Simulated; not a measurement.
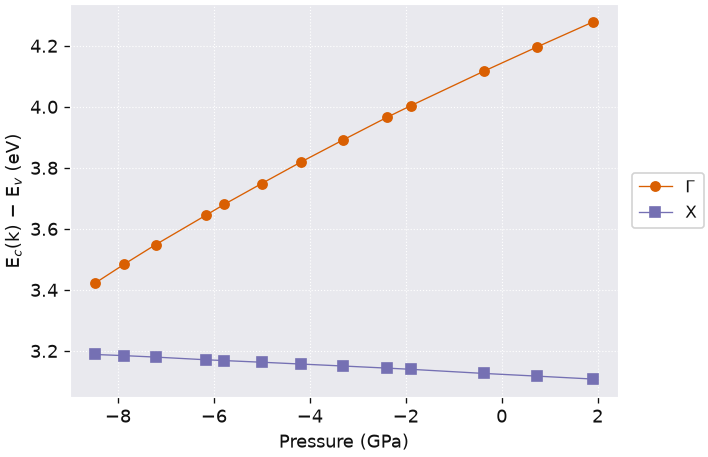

Lowest conduction level at Γ, counted from the valence-band top at Γ, and the lowest one over the whole k mesh, at X.

System: rocksalt SrO, space group Fm-3m (No. 225), 2 atoms in the primitive cell. The cell is scaled uniformly. LDA, built-in PAW set, no spin polarisation, no spin-orbit coupling, 8×8×8 k mesh, 420 eV cutoff.

**How does each level move from −8.5 GPa to 1.9 GPa?**

Γ rises by 0.86 eV and X falls by 0.08 eV.

**What are the pressure coefficients?**

Straight lines through the points have slopes of +82 at Γ and −8 at X (meV per GPa). The points bend away from straight lines by up to 0.03 eV, so these are means over the range.

The values:
```csv
pressure,Γ (eV),X (eV),volume (Å³/atom)
−8.5 GPa,3.42,3.19,17.99
−7.9 GPa,3.48,3.18,17.82
−7.2 GPa,3.55,3.18,17.65
−6.2 GPa,3.64,3.17,17.39
−5.8 GPa,3.68,3.17,17.31
−5.0 GPa,3.75,3.16,17.14
−4.2 GPa,3.82,3.16,16.97
−3.3 GPa,3.89,3.15,16.80
−2.4 GPa,3.97,3.14,16.63
−1.9 GPa,4.00,3.14,16.55
−0.4 GPa,4.12,3.13,16.29
0.7 GPa,4.20,3.12,16.12
1.9 GPa,4.28,3.11,15.95
```

The PAW data sets were made with another functional. LDA, GGA and most meta-GGA functionals understate gaps.

Cost: 13 timed runs behind this (inputs of 2 atoms) took 1.5 to 7.9 s of wall time each (median 1.8 s), on one thread of Arm Neoverse V2 or Intel Xeon Platinum 8488C (Sapphire Rapids). Launch command: `dft run input.yaml --threads 1 --pin off --max-ram 3072MiB --backend cpu --events-out ev --progress --plain --runs-dir out`. The hosts were shared with other jobs. The program was a development build.
